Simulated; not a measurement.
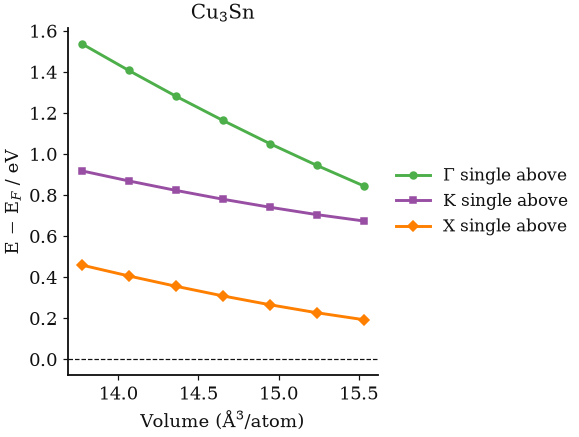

Levels at named k points against volume, from the Fermi level of each run. Each is named by its point, its degeneracy (spin aside) and its side of the Fermi level at the middle volume, where it is the nearest level on that side.

System: Cu3Sn, space group Fm-3m (No. 225), 4 atoms in the primitive cell. The cell is scaled at fixed shape and fractional positions; at the middle volume, cubic a = 6.166 Å. Computed with an electronic-structure code: LDA, all-electron LAPW, no spin polarisation, no spin-orbit coupling, 8×8×8 k mesh, Fermi-Dirac smearing of 0.05 eV.

**How does each level move against the Fermi level from 13.77 Å³/atom to 15.53 Å³/atom?**

Γ single above goes from +1.54 to +0.84 eV, K single above goes from +0.92 to +0.67 eV and X single above goes from +0.46 to +0.19 eV.

**Does any of these levels cross the Fermi level?**

No: each stays on its side over the whole range; the nearest approach is 0.19 eV.

```csv
volume,Γ single above (eV),K single above (eV),X single above (eV)
13.77 Å³/atom,1.54,0.92,0.46
14.07 Å³/atom,1.41,0.87,0.41
14.36 Å³/atom,1.28,0.82,0.35
14.65 Å³/atom,1.16,0.78,0.31
14.95 Å³/atom,1.05,0.74,0.27
15.24 Å³/atom,0.94,0.70,0.23
15.53 Å³/atom,0.84,0.67,0.19
```

Spin-orbit coupling is left out, which matters for Sn. The cell comes from a database of computed structures, and whether it is the stable form of this composition wasn't checked. The Fermi level is that of this mesh and smearing. The pressure runs from −4 to −14 GPa along the series.

Wall time of the runs with 4 atoms in the input: LDA single point (6 runs), 7.1 to 7.5 s each on 2 threads of Intel Xeon 6975P-C (Granite Rapids); LDA band structure, 21 s on 2 threads of Arm Neoverse V1. Launch command: `dft run input.yaml --threads 2 --pin off --max-ram 8192MiB --backend cpu --events-out ev --progress --plain --runs-dir out`. Each time covers all that its run computed. The hosts were shared, and the program was a development build.
